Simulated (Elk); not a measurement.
## YSb: 7 runs along one coordinate

System: YSb (Fm-3m, 2 atoms in the cell).
Method: Kohn-Sham DFT of a periodic cell, LDA, APW+lo converged, no spin polarisation (Elk 11.2.3 (patched build)).

The 7 runs differ only in the geometry, by an even scaling of the cell at fixed fractional positions. The structure derives from an entry of the Crystallography Open Database.

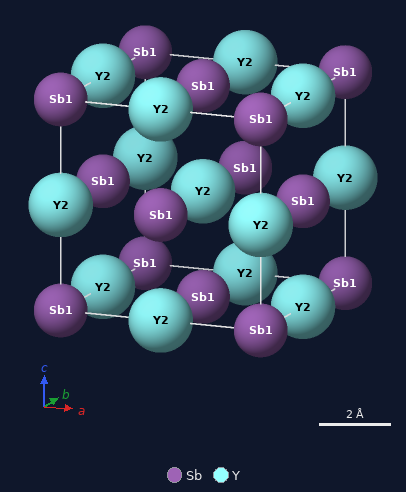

Figure 1. The structure of run 4 (spheres-only view of the cell 4 times as large as that of the calculation, set on its symmetry axes, seen slightly off an axis; atoms are numbered from 1 in the order of the input). An atom can appear more than once, as a periodic image.

### Input of run 4
```
tasks
  0

xctype
  3

rgkmax
  10.0

gmaxvr
  20.0

lmaxapw
  10

lmaxo
  8

nrmtscf
  1.5

nxlo
  2

lorbcnd
  .true.

nempty
  8

epspot
  1e-06

epsengy
  1e-05

maxscl
  120

stype
  3

swidth
  0.001837466

tforce
  .true.

sppath
  './'

avec
  0.00000000000 5.84870235572 5.84870235572
  5.84870235572 0.00000000000 5.84870235572
  5.84870235572 5.84870235572 0.00000000000

atoms
  2
  'Sb.in'
  1
  0.0000000000 0.0000000000 0.0000000000   0.000 0.000 0.000
  'Y.in'
  1
  0.5000000000 0.5000000000 0.5000000000   0.000 0.000 0.000

ngridk
  8 8 8
```

Command:
```bash
OMP_NUM_THREADS=2 elk
```

Lattice vectors (Å) and fractional positions of run 4:
```
   0.000000    3.095000    3.095000
   3.095000    0.000000    3.095000
   3.095000    3.095000    0.000000
Sb  0.000000  0.000000  0.000000
Y   0.500000  0.500000  0.500000
```

Run 5 differs from it as follows:
```diff
-  0.00000000000 5.84870235572 5.84870235572
-  5.84870235572 0.00000000000 5.84870235572
-  5.84870235572 5.84870235572 0.00000000000
+  0.00000000000 5.88743661274 5.88743661274
+  5.88743661274 0.00000000000 5.88743661274
+  5.88743661274 5.88743661274 0.00000000000
```

### Results, with one run withheld

| run | volume per atom (Å³) | free energy per atom, from the lowest run given (meV) |
| --- | --- | --- |
| 1 | 27.868 | 0.00 |
| 2 | 28.461 | 2.83 |
| 3 | 29.054 | 10.58 |
| 4 | 29.647 | 22.79 |
| 5 | 30.240 | ? |
| 6 | 30.833 | 58.80 |
| 7 | 31.426 | 81.80 |

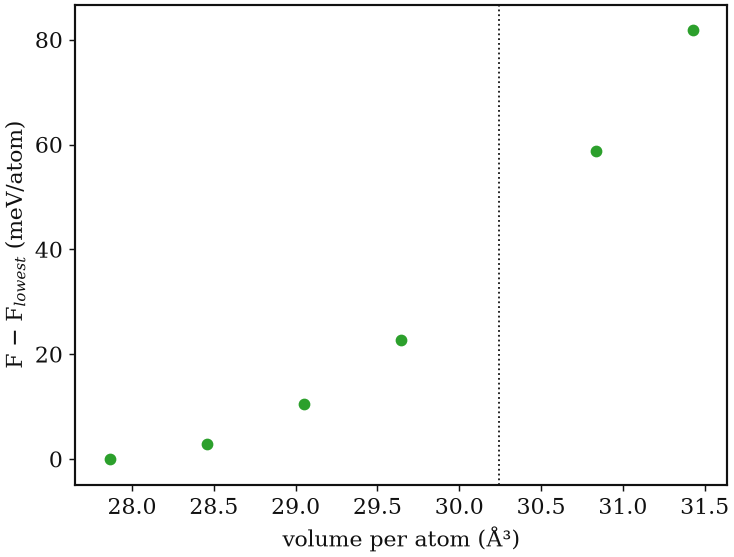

Figure 2. Free energy per atom of the runs given; the dotted line marks run 5.

What should run 5 give?

A cubic polynomial in V^(−2/3) (the Birch–Murnaghan form), fitted to the 6 runs given, misses them by at most 0.01 meV per atom. With x = V^(−2/3) − 0.10473 Å⁻², it reads F = 19.489 − 9485.3 x + 1.1525e+06 x² + 4.1981e+05 x³ (meV per atom). At run 5 it gives 39.00 meV per atom, and the run itself gives 38.99. The fit has no minimum inside this range.

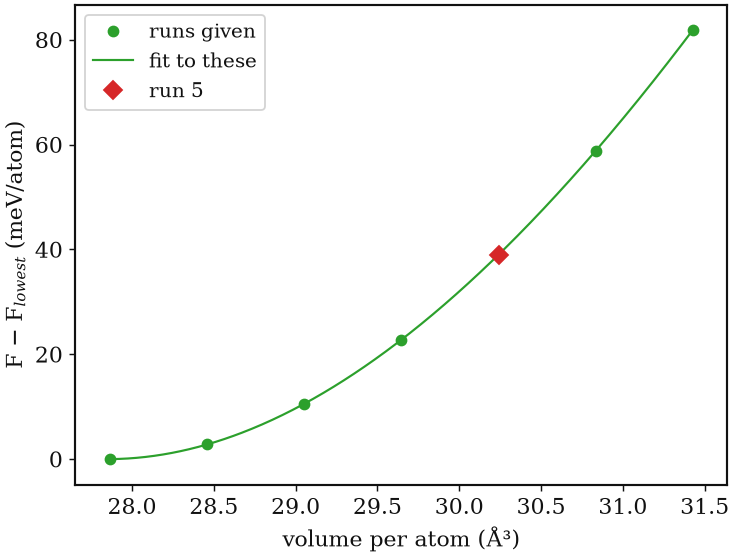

Figure 3. The fit and the withheld run.

### End of the output (run 5)
```
[...]

Charges :
 core                        :    64.00000000
 valence                     :    26.00000000
 interstitial                :    4.042617254
 muffin-tins (core leakage)
  species : 1 (Sb)
   atom 1                    :    49.22357875     (  0.8158789905E-03)
  species : 2 (Y)
   atom 1                    :    36.73380400     (  0.7820162615E-05)
 total in muffin-tins        :    85.95738275
 total calculated charge     :    89.99913767
 total charge                :    90.00000000
 error                       :   0.8623277265E-03

┌──────────────────────────────┐
│ Self-consistent loop stopped │
└──────────────────────────────┘

Warning : core states of species 1 leak from the muffin-tin :   0.8158789905E-03

Wrote STATE.OUT

Forces :
 species :    1 (Sb)
  atom :    1
   Hellmann-Feynman          :     0.00000000    0.00000000    0.00000000
   IBS                       :    -0.00000000   -0.00000000   -0.00000000
   total force               :    -0.00000000    0.00000000    0.00000000
   total magnitude           :     0.00000000
 species :    2 (Y)
  atom :    1
   Hellmann-Feynman          :     0.00000000   -0.00000000    0.00000000
   IBS                       :    -0.00000000    0.00000000   -0.00000000
   total force               :     0.00000000   -0.00000000   -0.00000000
   total magnitude           :     0.00000000
```

Warnings of the run: core states of species 1 leak from the muffin-tin.

Timing: 7 timed runs behind this (LDA equation of state; inputs of 2 atoms) needed 41 to 47 s of wall time each (median 42 s), on 2 threads of Arm Neoverse V1. The hosts were shared, so the times are rough.
